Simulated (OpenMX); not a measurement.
## AlAs: 7 runs along one coordinate

System: AlAs (2 atoms in the cell).
Method: Kohn-Sham DFT of a periodic cell, PBE, OpenMX 2013 PBE set, no spin polarisation (OpenMX 3.8.5).

The 7 runs differ only in the geometry, by an even scaling of the cell at fixed fractional positions. The structure derives from an entry of the Crystallography Open Database.

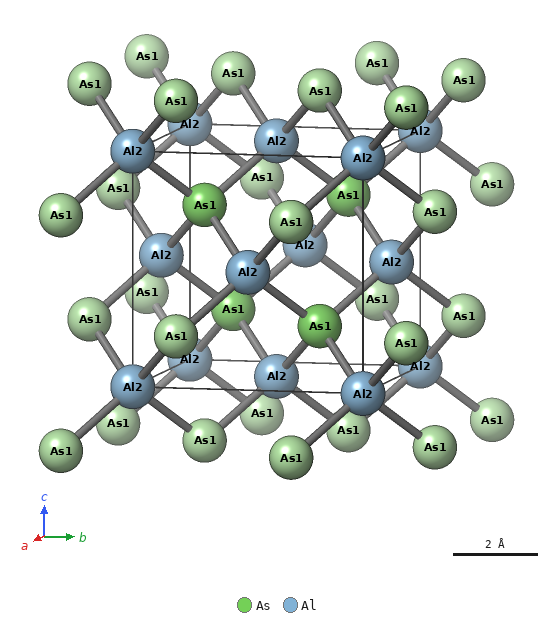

Figure 1. The structure of run 4 (ball-and-stick view of the cell 4 times as large as that of the calculation, set on its symmetry axes, seen slightly off an axis; neighbours outside the cell are drawn fainter; atoms are numbered from 1 in the order of the input).

### Input of run 4
```
System.CurrrentDirectory             ./
System.Name                          AlAs
DATA.PATH                            ./DFT_DATA13
level.of.stdout                      1
level.of.fileout                     1
Species.Number                       2
<Definition.of.Atomic.Species
  As  As7.0-s3p2d2           As_PBE13
  Al  Al7.0-s2p2d1           Al_PBE13
Definition.of.Atomic.Species>

Atoms.Number                         2
Atoms.SpeciesAndCoordinates.Unit     FRAC
<Atoms.SpeciesAndCoordinates
    1  As    0.7500000000    0.7500000000    0.7500000000   7.500  7.500
    2  Al    0.0000000000    0.0000000000    0.0000000000   1.500  1.500
Atoms.SpeciesAndCoordinates>

Atoms.UnitVectors.Unit               Ang
<Atoms.UnitVectors
     0.0000000000    2.8304000000    2.8304000000
     2.8304000000    0.0000000000    2.8304000000
     2.8304000000    2.8304000000    0.0000000000
Atoms.UnitVectors>

scf.XcType                           GGA-PBE
scf.SpinPolarization                 off
scf.ElectronicTemperature            580.226
scf.energycutoff                     260.0
scf.maxIter                          100
scf.EigenvalueSolver                 band
scf.Kgrid                            9 9 9
scf.Mixing.Type                      rmm-diisk
scf.Init.Mixing.Weight               0.05
scf.Min.Mixing.Weight                0.001
scf.Max.Mixing.Weight                0.3
scf.Mixing.History                   25
scf.Mixing.StartPulay                8
scf.criterion                        1.0e-8
scf.stress.tensor                    on
MD.Type                              nomd
```

Command:
```bash
openmx AlAs.dat -nt 1 > AlAs.std
```

Run 6 has the same physical settings and fractional positions; its lattice vectors (Å) are:
```
   0.000000    2.867646    2.867646
   2.867646    0.000000    2.867646
   2.867646    2.867646    0.000000
```

### Results, with one run withheld

```tsv
run	volume per atom (Å³)	free energy per atom, from the lowest run given (meV)	gap on the mesh (eV)
1	21.314	63.79	1.46
2	21.768	40.99	1.50
3	22.221	23.52	1.54
4	22.675	11.07	1.58
5	23.128	3.54	1.61
6	23.582	?	?
7	24.035	0.00	1.68
```

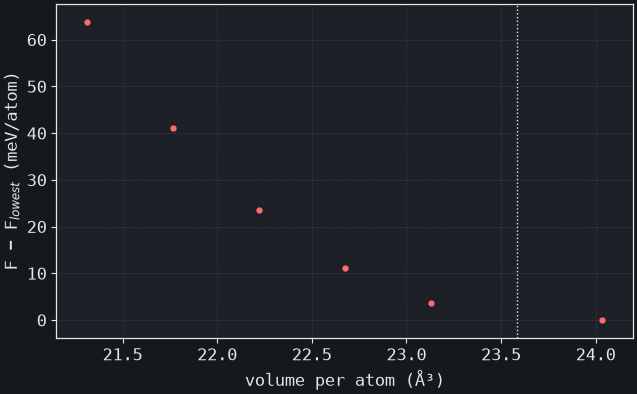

Figure 2. Free energy per atom of the runs given; the dotted line marks run 6.

Estimate the energy of run 6 from the others.

A cubic polynomial in V^(−2/3) (the Birch–Murnaghan form), fitted to the 6 runs given, misses them by at most 0.12 meV per atom. With x = V^(−2/3) − 0.12549 Å⁻², it reads F = 15.517 + 7012.8 x + 7.6422e+05 x² − 3.7413e+05 x³ (meV per atom). At run 6 it gives −0.17 meV per atom, and the run itself gives −0.03. The fit has its minimum at 23.783 Å³ per atom, where V d²F/dV² gives 67.4 GPa: the bulk modulus at this level, since symmetry fixes the shape and the positions. The gap on the mesh goes, without turning, from 1.46 eV in run 1 to 1.68 eV in run 7; run 6 has 1.65 eV. These are gaps of this functional on this mesh, which can miss the band edges; they aren't the measured gap.

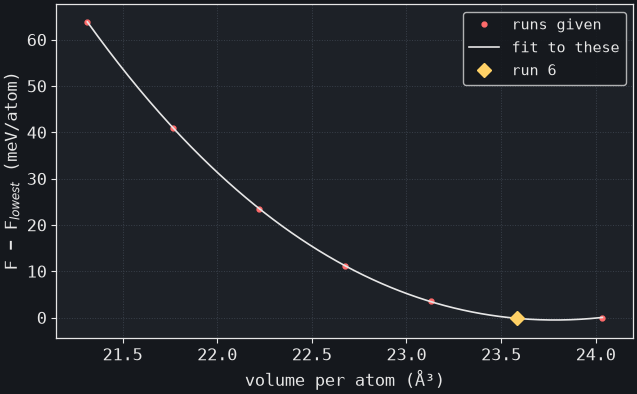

Figure 3. The fit and the withheld run.

### Some lines of the output (run 6)
```
[...]
  Cell_Volume =    318.275558567919 (Bohr^3)
        Total energy (Hartree) at MD = 1
   kloop=0
   kloop=1
   kloop=364
```

Notes: With a small basis of atomic orbitals these values can differ much from converged plane-wave results.

Time and hardware: 7 timed runs behind this (PBE single point; inputs of 2 atoms) needed 32 to 40 s of wall time each (median 37 s), on one thread of Arm Neoverse V2. The hosts were shared with other jobs, which can slow a run.
